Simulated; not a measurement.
# Geometry relaxation, with input and output: Ge$_{16}$H$_{11}$C (part 4 of 5)

Ge$_{16}$H$_{11}$C (slab, 28 atoms in the cell); DFT PBE+D3(BJ), scalar-relativistic, plane waves, PAW, spin-polarised; cutoff 420 eV, 3×3×1 k-mesh, Gaussian smearing of 0.1 eV, collinear spins. The structure derives from an entry of the Crystallography Open Database. The input holds or restrains some coordinates. It belongs to a series of runs on one base structure; here: 1 CH3 a cell, anchor, over a top H site.

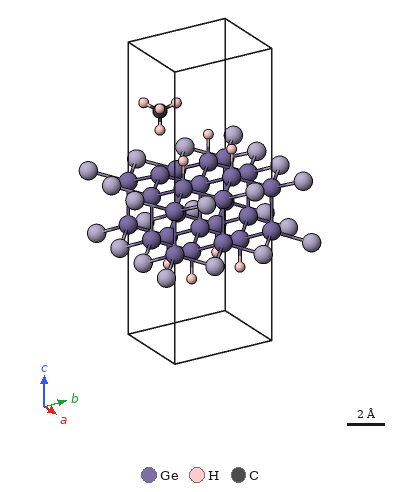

*The geometry at step 8 of the log (ball-and-stick view of the cell of the calculation, with the vacuum cut short, seen slightly off an axis; neighbours outside the cell are drawn fainter).*

Trajectory as extended XYZ, continued:
```
28
Lattice="8.0601 0.0000 0.0000 -4.0301 6.9803 0.0000 0.0000 0.0000 25.5460" Properties=species:S:1:pos:R:3:forces:R:3 step=4 energy=-69146.19245
Ge    4.0301    2.3268    9.5300   -0.0018  -0.0009   0.2457
Ge    2.0150    5.8169    9.5300    0.0000   0.0000   0.2139
Ge    0.0000    2.3268    9.5300    0.0017  -0.0011   0.2457
Ge   -2.0150    5.8169    9.5300    0.0001   0.0020   0.2457
Ge    2.0150    3.4901   10.3526    0.0003  -0.0385  -0.1818
Ge    4.0301    0.0000   10.3526   -0.0335   0.0190  -0.1818
Ge   -2.0150    3.4901   10.3526    0.0000   0.0000  -0.2037
Ge    0.0000    0.0000   10.3526    0.0332   0.0195  -0.1818
Ge   -2.0150    3.4901   12.8054    0.0000   0.0000  -0.0185
Ge    0.0112    0.0066   12.8131   -0.0024  -0.0013  -0.0180
Ge    2.0152    3.4771   12.8131    0.0001   0.0027  -0.0180
Ge    4.0187    0.0064   12.8131    0.0023  -0.0014  -0.0180
Ge    4.0269    4.6556   13.5865    0.0045  -0.0026   0.0078
Ge    6.0449    1.1596   13.5865   -0.0001   0.0052   0.0078
Ge    0.0034    4.6553   13.5865   -0.0045  -0.0027   0.0078
Ge    2.0150    1.1634   13.6773    0.0000   0.0000  -0.9284
H     4.0312    2.3273    7.9754   -0.0007  -0.0005   0.0028
H     2.0150    5.8169    7.9742    0.0000   0.0000  -0.0199
H    -0.0011    2.3274    7.9754    0.0008  -0.0004   0.0028
H    -2.0151    5.8156    7.9754    0.0000   0.0009   0.0028
H     4.0338    4.6519   15.1453   -0.0015   0.0009  -0.0047
H     6.0447    1.1674   15.1453    0.0000  -0.0017  -0.0047
H    -0.0033    4.6511   15.1453    0.0015   0.0009  -0.0047
H     2.0150    1.1634   15.4019    0.0000   0.0000   2.3738
C     2.0150    1.1634   16.8722    0.0000   0.0000  -1.8328
H     3.0299    0.8037   17.0892   -0.2731   0.0970   0.0870
H     1.8191    2.2221   17.0892    0.0526  -0.2850   0.0870
H     1.1961    0.4643   17.0892    0.2206   0.1881   0.0870
28
Lattice="8.0601 0.0000 0.0000 -4.0301 6.9803 0.0000 0.0000 0.0000 25.5460" Properties=species:S:1:pos:R:3:forces:R:3 step=5 energy=-69146.68164
Ge    4.0301    2.3268    9.5300   -0.0072  -0.0041   0.2610
Ge    2.0150    5.8169    9.5300    0.0000   0.0000   0.1291
Ge    0.0000    2.3268    9.5300    0.0071  -0.0042   0.2610
Ge   -2.0150    5.8169    9.5300    0.0001   0.0083   0.2610
Ge    2.0150    3.4901   10.3526    0.0003  -0.0064  -0.2531
Ge    4.0301    0.0000   10.3526   -0.0057   0.0030  -0.2531
Ge   -2.0150    3.4901   10.3526    0.0000   0.0000  -0.2233
Ge    0.0000    0.0000   10.3526    0.0054   0.0035  -0.2531
Ge   -2.0150    3.4901   12.8035    0.0000   0.0000  -0.0242
Ge    0.0030    0.0020   12.8051   -0.0162  -0.0093  -0.0083
Ge    2.0152    3.4866   12.8051    0.0001   0.0187  -0.0083
Ge    4.0269    0.0016   12.8051    0.0161  -0.0094  -0.0083
Ge    4.0275    4.6553   13.5845    0.0160  -0.0093   0.0256
Ge    6.0449    1.1602   13.5845    0.0000   0.0185   0.0256
Ge    0.0028    4.6549   13.5845   -0.0160  -0.0092   0.0256
Ge    2.0150    1.1634   13.6265    0.0000   0.0000  -0.7653
H     4.0309    2.3271    7.9755   -0.0014  -0.0008   0.0035
H     2.0150    5.8169    7.9722    0.0000   0.0000  -0.0243
H    -0.0007    2.3273    7.9755    0.0014  -0.0008   0.0035
H    -2.0151    5.8160    7.9755    0.0000   0.0016   0.0035
H     4.0345    4.6515   15.1433   -0.0076   0.0043  -0.0160
H     6.0446    1.1682   15.1433    0.0001  -0.0087  -0.0160
H    -0.0040    4.6507   15.1433    0.0075   0.0044  -0.0160
H     2.0150    1.1634   15.5372    0.0000   0.0000   2.8379
C     2.0150    1.1634   16.8404    0.0000   0.0000  -2.4885
H     3.0192    0.8100   17.0979   -0.1418   0.0501   0.1725
H     1.8190    2.2097   17.0979    0.0276  -0.1478   0.1725
H     1.2069    0.4705   17.0979    0.1143   0.0978   0.1725
28
Lattice="8.0601 0.0000 0.0000 -4.0301 6.9803 0.0000 0.0000 0.0000 25.5460" Properties=species:S:1:pos:R:3:forces:R:3 step=6 energy=-69146.84476
Ge    4.0301    2.3268    9.5300   -0.0104  -0.0059   0.2760
Ge    2.0150    5.8169    9.5300    0.0000   0.0000   0.0555
Ge    0.0000    2.3268    9.5300    0.0104  -0.0061   0.2760
Ge   -2.0150    5.8169    9.5300    0.0001   0.0120   0.2760
Ge    2.0150    3.4901   10.3526    0.0003   0.0274  -0.3067
Ge    4.0301    0.0000   10.3526    0.0236  -0.0139  -0.3067
Ge   -2.0150    3.4901   10.3526    0.0000   0.0000  -0.2395
Ge    0.0000    0.0000   10.3526   -0.0238  -0.0135  -0.3067
Ge   -2.0150    3.4901   12.8018    0.0000   0.0000  -0.0184
Ge   -0.0031   -0.0015   12.8001   -0.0072  -0.0041  -0.0172
Ge    2.0152    3.4936   12.8001    0.0000   0.0083  -0.0172
Ge    4.0329   -0.0019   12.8001    0.0072  -0.0042  -0.0172
Ge    4.0283    4.6549   13.5852    0.0358  -0.0207   0.0391
Ge    6.0449    1.1612   13.5852    0.0001   0.0413   0.0391
Ge    0.0021    4.6544   13.5852   -0.0358  -0.0206   0.0391
Ge    2.0150    1.1634   13.5601    0.0000   0.0000  -0.5018
H     4.0308    2.3271    7.9758   -0.0029  -0.0017   0.0027
H     2.0150    5.8169    7.9697    0.0000   0.0000   0.0072
H    -0.0006    2.3272    7.9758    0.0029  -0.0017   0.0027
H    -2.0151    5.8161    7.9758    0.0000   0.0034   0.0027
H     4.0340    4.6518   15.1431   -0.0104   0.0059  -0.0190
H     6.0446    1.1676   15.1431    0.0002  -0.0120  -0.0190
H    -0.0034    4.6510   15.1431    0.0103   0.0061  -0.0190
H     2.0150    1.1634   15.7318    0.0000   0.0000  -4.3060
C     2.0150    1.1634   16.7237    0.0000   0.0000   5.2277
H     2.9943    0.8184   17.0930   -0.1648   0.0582  -0.0529
H     1.8242    2.1840   17.0930    0.0320  -0.1718  -0.0529
H     1.2266    0.4878   17.0930    0.1328   0.1136  -0.0529
28
Lattice="8.0601 0.0000 0.0000 -4.0301 6.9803 0.0000 0.0000 0.0000 25.5460" Properties=species:S:1:pos:R:3:forces:R:3 step=7 energy=-69147.08282
Ge    4.0301    2.3268    9.5300   -0.0113  -0.0066   0.2289
Ge    2.0150    5.8169    9.5300    0.0000   0.0000  -0.0168
Ge    0.0000    2.3268    9.5300    0.0113  -0.0065   0.2289
Ge   -2.0150    5.8169    9.5300    0.0000   0.0131   0.2289
Ge    2.0150    3.4901   10.3526    0.0000  -0.0039  -0.2278
Ge    4.0301    0.0000   10.3526   -0.0034   0.0019  -0.2278
Ge   -2.0150    3.4901   10.3526    0.0000   0.0000  -0.1802
Ge    0.0000    0.0000   10.3526    0.0033   0.0020  -0.2278
Ge   -2.0150    3.4901   12.8040    0.0000   0.0000   0.0346
Ge    0.0017    0.0012   12.8026    0.0742   0.0423   0.1003
Ge    2.0152    3.4880   12.8026   -0.0005  -0.0854   0.1003
Ge    4.0281    0.0009   12.8026   -0.0737   0.0431   0.1003
Ge    4.0276    4.6552   13.5960   -0.0119   0.0069  -0.1442
Ge    6.0449    1.1604   13.5960   -0.0001  -0.0138  -0.1442
Ge    0.0026    4.6548   13.5960    0.0120   0.0068  -0.1442
Ge    2.0150    1.1634   13.6620    0.0000   0.0000  -0.6142
H     4.0313    2.3274    7.9750   -0.0001   0.0000   0.0084
H     2.0150    5.8169    7.9648    0.0000   0.0000   0.0637
H    -0.0011    2.3275    7.9750    0.0000  -0.0001   0.0084
H    -2.0151    5.8156    7.9750    0.0001   0.0001   0.0084
H     4.0283    4.6543   15.1470   -0.0004   0.0008   0.0751
H     6.0453    1.1615   15.1470   -0.0005  -0.0008   0.0751
H     0.0016    4.6546   15.1470    0.0009   0.0000   0.0751
H     2.0150    1.1634   15.8788    0.0000   0.0000  -1.8345
C     2.0150    1.1634   16.9237    0.0000   0.0000   2.4251
H     2.9950    0.8246   17.2837   -0.0526   0.0182  -0.0017
H     1.8184    2.1814   17.2837    0.0105  -0.0547  -0.0017
H     1.2317    0.4841   17.2837    0.0421   0.0365  -0.0017
28
Lattice="8.0601 0.0000 0.0000 -4.0301 6.9803 0.0000 0.0000 0.0000 25.5460" Properties=species:S:1:pos:R:3:forces:R:3 step=8 energy=-69147.20986
Ge    4.0301    2.3268    9.5300   -0.0041  -0.0023   0.2726
Ge    2.0150    5.8169    9.5300    0.0000   0.0000   0.1212
Ge    0.0000    2.3268    9.5300    0.0040  -0.0024   0.2726
Ge   -2.0150    5.8169    9.5300    0.0001   0.0047   0.2726
Ge    2.0150    3.4901   10.3526    0.0002   0.0412  -0.3823
Ge    4.0301    0.0000   10.3526    0.0356  -0.0208  -0.3823
Ge   -2.0150    3.4901   10.3526    0.0000   0.0000  -0.2329
Ge    0.0000    0.0000   10.3526   -0.0358  -0.0205  -0.3823
Ge   -2.0150    3.4901   12.8024    0.0000   0.0000  -0.1016
Ge   -0.0095   -0.0052   12.7915    0.0440   0.0254  -0.0421
Ge    2.0152    3.5010   12.7915    0.0000  -0.0508  -0.0421
Ge    4.0393   -0.0056   12.7915   -0.0440   0.0254  -0.0421
Ge    4.0251    4.6567   13.5677    0.0850  -0.0493   0.2791
Ge    6.0449    1.1575   13.5677    0.0002   0.0983   0.2791
Ge    0.0052    4.6563   13.5677   -0.0852  -0.0489   0.2791
Ge    2.0150    1.1634   13.5047    0.0000   0.0000   0.2057
H     4.0326    2.3282    7.9762   -0.0077  -0.0045  -0.0006
H     2.0150    5.8169    7.9760    0.0000   0.0000  -0.0694
H    -0.0025    2.3282    7.9762    0.0078  -0.0045  -0.0006
H    -2.0151    5.8140    7.9762    0.0000   0.0090  -0.0006
H     4.0284    4.6548   15.1344   -0.0155   0.0091  -0.1529
H     6.0448    1.1614   15.1344   -0.0001  -0.0180  -0.1529
H     0.0019    4.6543   15.1344    0.0156   0.0089  -0.1529
H     2.0150    1.1634   16.0348    0.0000   0.0000  -0.5252
C     2.0150    1.1634   17.1184    0.0000   0.0000   0.4309
H     2.9981    0.8221   17.4619   -0.0488   0.0170   0.0826
H     1.8191    2.1854   17.4619    0.0097  -0.0508   0.0826
H     1.2279    0.4826   17.4619    0.0391   0.0338   0.0826
28
Lattice="8.0601 0.0000 0.0000 -4.0301 6.9803 0.0000 0.0000 0.0000 25.5460" Properties=species:S:1:pos:R:3:forces:R:3 step=9 energy=-69147.25797
Ge    4.0301    2.3268    9.5300   -0.0393  -0.0229   0.2411
Ge    2.0150    5.8169    9.5300    0.0000   0.0000   0.0836
Ge    0.0000    2.3268    9.5300    0.0395  -0.0226   0.2411
Ge   -2.0150    5.8169    9.5300   -0.0002   0.0455   0.2411
Ge    2.0150    3.4901   10.3526   -0.0004  -0.0054  -0.2114
Ge    4.0301    0.0000   10.3526   -0.0045   0.0031  -0.2114
Ge   -2.0150    3.4901   10.3526    0.0000   0.0000  -0.2522
Ge    0.0000    0.0000   10.3526    0.0049   0.0024  -0.2114
Ge   -2.0150    3.4901   12.8003    0.0000   0.0000   0.1001
Ge    0.0063    0.0037   12.8050   -0.0387  -0.0220  -0.0070
Ge    2.0151    3.4829   12.8050    0.0003   0.0445  -0.0070
Ge    4.0237    0.0036   12.8050    0.0384  -0.0225  -0.0070
Ge    4.0282    4.6547   13.5909   -0.0350   0.0190  -0.0093
Ge    6.0451    1.1612   13.5909    0.0011  -0.0398  -0.0093
Ge    0.0019    4.6546   13.5909    0.0340   0.0208  -0.0093
Ge    2.0150    1.1634   13.6151    0.0000   0.0000   0.0335
H     4.0149    2.3178    7.9762    0.0215   0.0126  -0.0079
H     2.0150    5.8169    7.9715    0.0000   0.0000  -0.0228
H     0.0153    2.3180    7.9762   -0.0217   0.0123  -0.0079
H    -2.0152    5.8346    7.9762    0.0002  -0.0249  -0.0079
H     4.0045    4.6670   15.1476    0.0315  -0.0165  -0.0225
H     6.0462    1.1345   15.1476   -0.0014   0.0355  -0.0225
H     0.0244    4.6689   15.1476   -0.0301  -0.0190  -0.0225
H     2.0150    1.1634   16.2141    0.0000   0.0000  -0.0898
C     2.0150    1.1634   17.3105    0.0000   0.0000   0.0647
H     2.9943    0.8213   17.6618   -0.0143   0.0051   0.0440
H     1.8217    2.1825   17.6618    0.0028  -0.0149   0.0440
H     1.2291    0.4863   17.6618    0.0115   0.0099   0.0440
28
Lattice="8.0601 0.0000 0.0000 -4.0301 6.9803 0.0000 0.0000 0.0000 25.5460" Properties=species:S:1:pos:R:3:forces:R:3 step=10 energy=-69147.27442
Ge    4.0301    2.3268    9.5300   -0.0199  -0.0115   0.2042
Ge    2.0150    5.8169    9.5300    0.0000   0.0000   0.0308
Ge    0.0000    2.3268    9.5300    0.0199  -0.0115   0.2042
Ge   -2.0150    5.8169    9.5300    0.0000   0.0230   0.2042
Ge    2.0150    3.4901   10.3526   -0.0001  -0.0305  -0.1718
Ge    4.0301    0.0000   10.3526   -0.0264   0.0153  -0.1718
Ge   -2.0150    3.4901   10.3526    0.0000   0.0000  -0.1539
Ge    0.0000    0.0000   10.3526    0.0265   0.0152  -0.1718
Ge   -2.0150    3.4901   12.8070    0.0000   0.0000  -0.0052
Ge    0.0128    0.0076   12.8079   -0.0224  -0.0132   0.0192
Ge    2.0152    3.4753   12.8079   -0.0003   0.0260   0.0192
Ge    4.0171    0.0072   12.8079    0.0227  -0.0128   0.0192
Ge    4.0265    4.6558   13.5900   -0.0327   0.0183  -0.0734
Ge    6.0449    1.1592   13.5900    0.0005  -0.0374  -0.0734
Ge    0.0037    4.6555   13.5900    0.0322   0.0192  -0.0734
Ge    2.0150    1.1634   13.6728    0.0000   0.0000  -0.0324
H     4.0253    2.3240    7.9750    0.0085   0.0049   0.0040
H     2.0150    5.8169    7.9674    0.0000   0.0000   0.0279
H     0.0047    2.3240    7.9750   -0.0085   0.0049   0.0040
H    -2.0150    5.8224    7.9750    0.0000  -0.0098   0.0040
H     4.0178    4.6601   15.1423    0.0129  -0.0066   0.0443
H     6.0456    1.1495   15.1423   -0.0007   0.0144   0.0443
H     0.0118    4.6609   15.1423   -0.0122  -0.0078   0.0443
H     2.0150    1.1634   16.3923    0.0000   0.0000  -0.0659
C     2.0150    1.1634   17.4886    0.0000   0.0000   0.0823
H     2.9917    0.8222   17.8478    0.0021  -0.0007   0.0122
H     1.8222    2.1798   17.8478   -0.0004   0.0021   0.0122
H     1.2312    0.4881   17.8478   -0.0016  -0.0015   0.0122
28
Lattice="8.0601 0.0000 0.0000 -4.0301 6.9803 0.0000 0.0000 0.0000 25.5460" Properties=species:S:1:pos:R:3:forces:R:3 step=11 energy=-69147.27914
Ge    4.0301    2.3268    9.5300   -0.0082  -0.0047   0.1912
Ge    2.0150    5.8169    9.5300    0.0000   0.0000   0.0306
Ge    0.0000    2.3268    9.5300    0.0082  -0.0048   0.1912
Ge   -2.0150    5.8169    9.5300    0.0000   0.0095   0.1912
Ge    2.0150    3.4901   10.3526    0.0001  -0.0353  -0.1615
Ge    4.0301    0.0000   10.3526   -0.0306   0.0176  -0.1615
Ge   -2.0150    3.4901   10.3526    0.0000   0.0000  -0.1419
Ge    0.0000    0.0000   10.3526    0.0306   0.0177  -0.1615
Ge   -2.0150    3.4901   12.8050    0.0000   0.0000  -0.0264
Ge    0.0142    0.0083   12.8089    0.0000  -0.0001   0.0059
Ge    2.0152    3.4737   12.8089   -0.0001   0.0000   0.0059
Ge    4.0157    0.0081   12.8089    0.0001   0.0001   0.0059
Ge    4.0253    4.6564   13.5850   -0.0106   0.0060  -0.0337
Ge    6.0450    1.1578   13.5850    0.0001  -0.0122  -0.0337
Ge    0.0049    4.6562   13.5850    0.0105   0.0062  -0.0337
Ge    2.0150    1.1634   13.6886    0.0000   0.0000  -0.0200
H     4.0324    2.3281    7.9747   -0.0003  -0.0002   0.0060
H     2.0150    5.8169    7.9677    0.0000   0.0000   0.0243
H    -0.0023    2.3281    7.9747    0.0003  -0.0001   0.0060
H    -2.0150    5.8142    7.9747    0.0000   0.0003   0.0060
H     4.0271    4.6553   15.1384    0.0025  -0.0013   0.0295
H     6.0450    1.1600   15.1384   -0.0001   0.0028   0.0295
H     0.0030    4.6552   15.1384   -0.0024  -0.0015   0.0295
H     2.0150    1.1634   16.5061    0.0000   0.0000  -0.0069
C     2.0150    1.1634   17.6038    0.0000   0.0000   0.0341
H     2.9909    0.8229   17.9662    0.0046  -0.0016  -0.0020
H     1.8219    2.1788   17.9662   -0.0009   0.0048  -0.0020
H     1.2322    0.4884   17.9662   -0.0037  -0.0032  -0.0020
28
Lattice="8.0601 0.0000 0.0000 -4.0301 6.9803 0.0000 0.0000 0.0000 25.5460" Properties=species:S:1:pos:R:3:forces:R:3 step=12 energy=-69147.28018
Ge    4.0301    2.3268    9.5300   -0.0066  -0.0038   0.1878
Ge    2.0150    5.8169    9.5300    0.0000   0.0000   0.0410
Ge    0.0000    2.3268    9.5300    0.0066  -0.0038   0.1878
Ge   -2.0150    5.8169    9.5300    0.0000   0.0076   0.1878
Ge    2.0150    3.4901   10.3526    0.0001  -0.0360  -0.1546
Ge    4.0301    0.0000   10.3526   -0.0312   0.0179  -0.1546
Ge   -2.0150    3.4901   10.3526    0.0000   0.0000  -0.1585
Ge    0.0000    0.0000   10.3526    0.0311   0.0181  -0.1546
Ge   -2.0150    3.4901   12.8018    0.0000   0.0000  -0.0028
Ge    0.0152    0.0088   12.8094    0.0032   0.0019  -0.0009
Ge    2.0151    3.4726   12.8094    0.0001  -0.0037  -0.0009
Ge    4.0148    0.0088   12.8094   -0.0032   0.0018  -0.0009
Ge    4.0249    4.6566   13.5832    0.0004  -0.0002  -0.0098
Ge    6.0451    1.1573   13.5832   -0.0001   0.0005  -0.0098
Ge    0.0053    4.6565   13.5832   -0.0004  -0.0003  -0.0098
Ge    2.0150    1.1634   13.6942    0.0000   0.0000  -0.0027
H     4.0335    2.3287    7.9748   -0.0015  -0.0009   0.0041
H     2.0150    5.8169    7.9687    0.0000   0.0000   0.0108
H    -0.0034    2.3287    7.9748    0.0015  -0.0009   0.0041
H    -2.0151    5.8130    7.9748    0.0000   0.0017   0.0041
H     4.0310    4.6532   15.1380   -0.0001  -0.0001   0.0090
H     6.0449    1.1643   15.1380    0.0001  -0.0001   0.0090
H    -0.0007    4.6529   15.1380    0.0000   0.0001   0.0090
H     2.0150    1.1634   16.5764    0.0000   0.0000   0.0025
C     2.0150    1.1634   17.6742    0.0000   0.0000   0.0166
H     2.9911    0.8235   18.0372    0.0008  -0.0002  -0.0046
H     1.8214    2.1786   18.0372   -0.0002   0.0008  -0.0046
H     1.2327    0.4881   18.0372   -0.0006  -0.0005  -0.0046
```

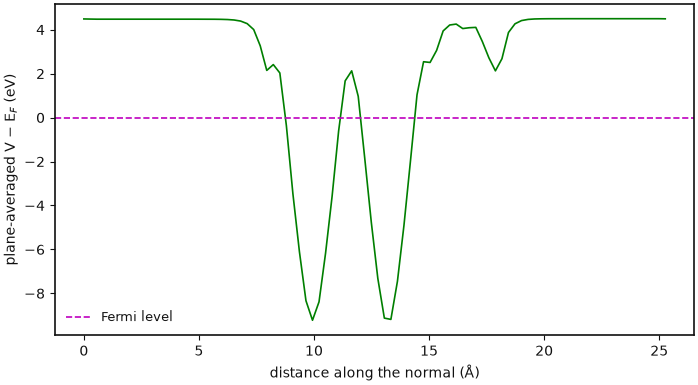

*Plane average of the electrostatic potential energy of an electron across the cell, from the Fermi level.*

The vacuum level lies 4.50 eV above the Fermi level on the upper side and 4.48 eV on the lower.

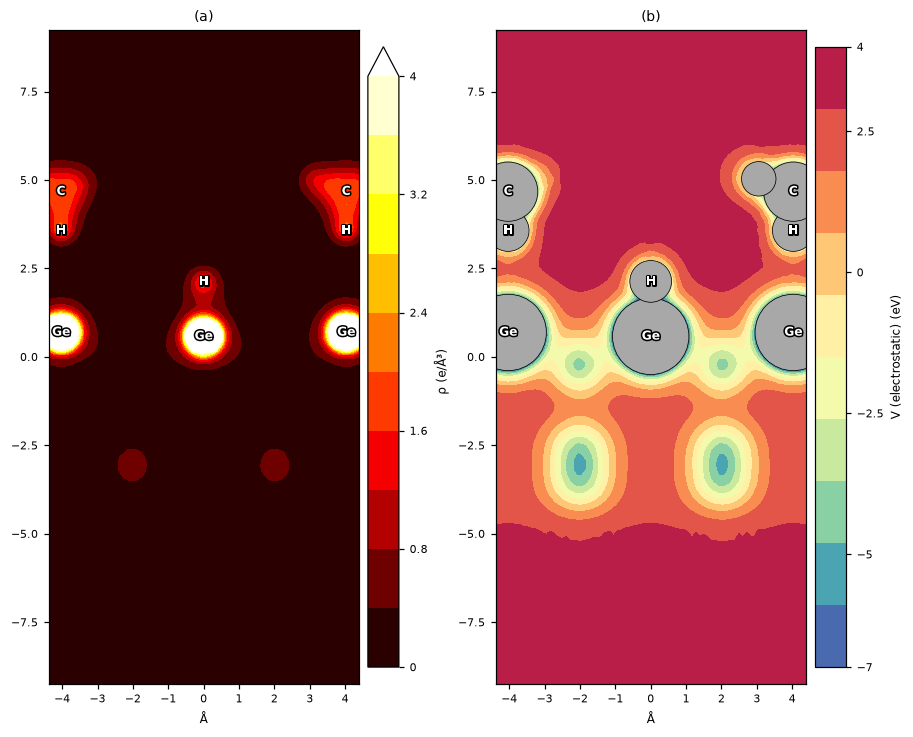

*(a) valence charge density (pseudo); (b) electrostatic potential energy of an electron on the (11̄0) plane of the calculation cell, a cut from vacuum to vacuum. Grey discs, where drawn, cover atomic cores.*

The section cuts through Ge, H and C sites. C–H (1.10 Å): the density is about 1.9 e/Å³ at the midpoint. Ge–H (1.55 Å): ρ is about 0.97 e/Å³ halfway, with its minimum of 0.86 e/Å³ about 0.9 Å from Ge. The density dies away to nearly zero in the vacuum. In a PAW calculation such maps are meaningful between the atoms, not at the nuclei.

The run was set up as follows.

The PBE+D3(BJ) relaxation behind this (28 atoms in its input) took 4.7 min of wall time on 8 threads of Arm Neoverse V2, with a peak memory of 5 GiB. Launch command: `dft run input.yaml --threads 8 --pin off --max-ram 20480MiB --backend cpu --events-out ev --progress --plain --runs-dir out`. The host was shared with other jobs. The program was a development build.
